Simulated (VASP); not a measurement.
**GaN: a changed input and its effect**

System: GaN (P6₃mc, 4 atoms in the cell).
Method of run 1: Kohn-Sham DFT of a periodic cell, PBE with D4, VASP PAW PBE potentials, recommended, no spin polarisation (VASP 6.6.1).

The structure derives from an entry of the Crystallography Open Database. 

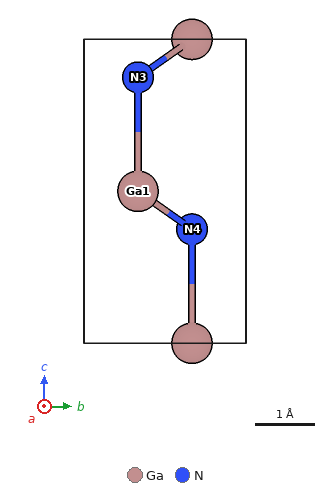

**Figure 1.** The starting structure (ball-and-stick view of the cell of the calculation, along the a axis; atoms are numbered from 1 in the order of the input).

INCAR, run 1:
```
PREC = Accurate
ENCUT = 600
EDIFF = 1E-7
ISMEAR = -1
SIGMA = 0.05
LREAL = False
LASPH = True
NELM = 80
ALGO = Normal
ISIF = 3
LWAVE = False
LCHARG = False
GGA = PE
IVDW = 13
IBRION = 2
NSW = 40
EDIFFG = -0.01
```

KPOINTS, run 1:
```
regular mesh
0
Gamma
  10 10 5
```

POSCAR, run 1:
```
GaN
1.0
    3.1800000000      0.0000000000      0.0000000000
   -1.5900000000      2.7539607840      0.0000000000
    0.0000000000      0.0000000000      5.1660000000
Ga N
2 2
Direct
    0.6666666667      0.3333333333      0.5000000000
    0.3333333333      0.6666666667      0.0000000000
    0.6666666667      0.3333333333      0.8750000000
    0.3333333333      0.6666666667      0.3750000000
```

Command:
```bash
cat potpaw_PBE.64/Ga_d/POTCAR potpaw_PBE.64/N/POTCAR > POTCAR
mpirun -np 1 vasp_std > vasp.out
```

Hardware: 1 thread of Intel Xeon (Sapphire Rapids), 176 GiB of memory available, shared host.

OSZICAR and lines of OUTCAR (run 1):
```
N       E                     dE             d eps       ncg     rms          rms(c)
DAV:   1     0.292330527895E+03    0.29233E+03   -0.20014E+04  1966   0.333E+03
DAV:   2     0.930752794338E+01   -0.28302E+03   -0.27402E+03  2068   0.566E+02
DAV:   3    -0.268527415847E+02   -0.36160E+02   -0.35813E+02  2148   0.164E+02
DAV:   4    -0.283167880050E+02   -0.14640E+01   -0.14600E+01  2580   0.350E+01
DAV:   5    -0.283388648127E+02   -0.22077E-01   -0.22070E-01  2056   0.403E+00    0.110E+01
DAV:   6    -0.241728859326E+02    0.41660E+01   -0.15233E+01  3348   0.591E+01    0.305E+00
DAV:   7    -0.243081237581E+02   -0.13524E+00   -0.18745E+00  2034   0.121E+01    0.270E+00
[...]
DAV:   1    -0.243157025607E+02   -0.45099E-02   -0.41653E-01  2676   0.107E+01    0.753E-01
DAV:   2    -0.243064051438E+02    0.92974E-02   -0.45135E-02  2582   0.432E+00    0.359E-01
DAV:   3    -0.243031017048E+02    0.33034E-02   -0.69692E-03  3264   0.186E+00    0.835E-02
DAV:   4    -0.243029002577E+02    0.20145E-03   -0.16463E-03  2054   0.411E-01    0.302E-02
DAV:   5    -0.243028930741E+02    0.71836E-05   -0.10573E-04  2470   0.112E-01    0.211E-02
DAV:   6    -0.243028904804E+02    0.25937E-05   -0.82377E-06  2586   0.323E-02    0.558E-03
DAV:   7    -0.243028897610E+02    0.71937E-06   -0.96517E-06  2488   0.344E-02    0.288E-03
DAV:   8    -0.243028895547E+02    0.20634E-06   -0.82388E-07  2388   0.117E-02    0.142E-03
DAV:   9    -0.243028895421E+02    0.12616E-07   -0.93162E-08  1346   0.338E-03
   3 F= -.25910010E+02 E0= -.25910010E+02  d E =-.305689E-02
[... from OUTCAR:]
  energy without entropy =      -24.30288954  energy(sigma->0) =      -24.30288954
 E-fermi :   6.2982     XC(G=0): -11.6836     alpha+bet :-13.4392
  external pressure =       -0.22 kB  Pullay stress =        0.00 kB
  free  energy   TOTEN  =       -25.9100100542 eV
  energy  without entropy=      -25.9100100541  energy(sigma->0) =      -25.91001005
```

The input of run 2 differs as follows (lines with − go, lines with + come):
```diff
+EDIFF = 1E-6
+IVDW = 2
+NSW = 60
-EDIFF = 1E-7
-IVDW = 13
-NSW = 40
-regular mesh
+k-points
```

What does this change do to the results?

The total energies belong to different models, so their difference says nothing on which is more stable or more accurate. The gap on the mesh goes from 1.92 to 1.87 eV. The volume per atom goes from 11.39 to 11.50 Å³. The SCF takes 58 iterations over all geometry steps against 34. On the same kind of shared host run 2 took about 2 times as long.

OSZICAR and lines of OUTCAR (run 2):
```
N       E                     dE             d eps       ncg     rms          rms(c)
DAV:   1     0.292330527895E+03    0.29233E+03   -0.20014E+04  1966   0.333E+03
DAV:   2     0.930752794338E+01   -0.28302E+03   -0.27402E+03  2068   0.566E+02
DAV:   3    -0.268527415847E+02   -0.36160E+02   -0.35813E+02  2148   0.164E+02
DAV:   4    -0.283167880050E+02   -0.14640E+01   -0.14600E+01  2580   0.350E+01
DAV:   5    -0.283388648127E+02   -0.22077E-01   -0.22070E-01  2056   0.403E+00    0.110E+01
DAV:   6    -0.241728859326E+02    0.41660E+01   -0.15233E+01  3348   0.591E+01    0.305E+00
DAV:   7    -0.243081237581E+02   -0.13524E+00   -0.18745E+00  2034   0.121E+01    0.270E+00
[...]
DAV:   2    -0.243157806342E+02    0.14771E-04   -0.27248E-04  2712   0.276E-01    0.195E-02
DAV:   3    -0.243157712157E+02    0.94185E-05   -0.20423E-05  2824   0.937E-02    0.513E-03
DAV:   4    -0.243157705171E+02    0.69860E-06   -0.59270E-06  2116   0.219E-02
   8 F= -.25441228E+02 E0= -.25441228E+02  d E =-.224447E-04
       N       E                     dE             d eps       ncg     rms          rms(c)
DAV:   1    -0.243155618173E+02    0.20940E-03   -0.91760E-04  2444   0.349E-01    0.180E-02
DAV:   2    -0.243155591323E+02    0.26850E-05   -0.53468E-05  2700   0.125E-01    0.848E-03
DAV:   3    -0.243155576419E+02    0.14905E-05   -0.34683E-06  1754   0.411E-02    0.226E-03
DAV:   4    -0.243155576459E+02   -0.40018E-08   -0.15012E-06  1120   0.117E-02
   9 F= -.25441218E+02 E0= -.25441218E+02  d E =-.124765E-04
[... from OUTCAR:]
  energy without entropy =      -24.31555765  energy(sigma->0) =      -24.31555765
 E-fermi :   6.2208     XC(G=0): -11.6338     alpha+bet :-13.3155
  external pressure =        0.52 kB  Pullay stress =        0.00 kB
  free  energy   TOTEN  =       -25.4412177397 eV
  energy  without entropy=      -25.4412177396  energy(sigma->0) =      -25.44121774
```

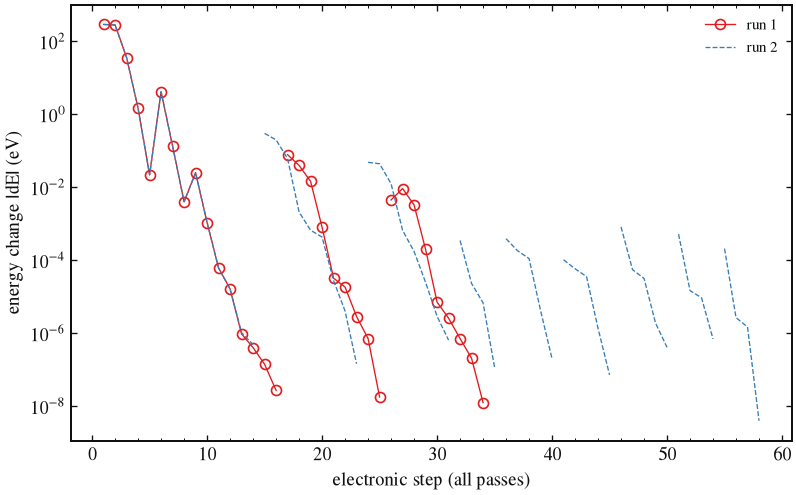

**Figure 2.** Convergence of the two runs: energy change |dE| against the electronic step. A break in a curve parts two SCF passes. Run 1 takes 34 steps in all, and run 2 takes 58.

The two runs side by side:

| quantity | run 1 | run 2 |
| --- | --- | --- |
| outcome | converged | converged |
| free energy per atom (eV) | −6.4775 | −6.3603 |
| gap on the mesh (eV) | 1.92 | 1.87 |
| pressure (GPa) | −0.02 | 0.05 |
| volume per atom (Å³) | 11.39 | 11.50 |
| largest force (eV/Å) | 0.009 | 0.001 |
| SCF iterations | 34 | 58 |
| irreducible k-points | 42 | 42 |

Time and hardware: of two timed runs behind this (inputs of 4 atoms), the shorter took 2.2 min of wall time and the longer 4.3 min, on one MPI rank of Intel Xeon Platinum 8488C (Sapphire Rapids). For example: PBE+D4 cell relaxation, 2.2 min. The machines were shared with other jobs.
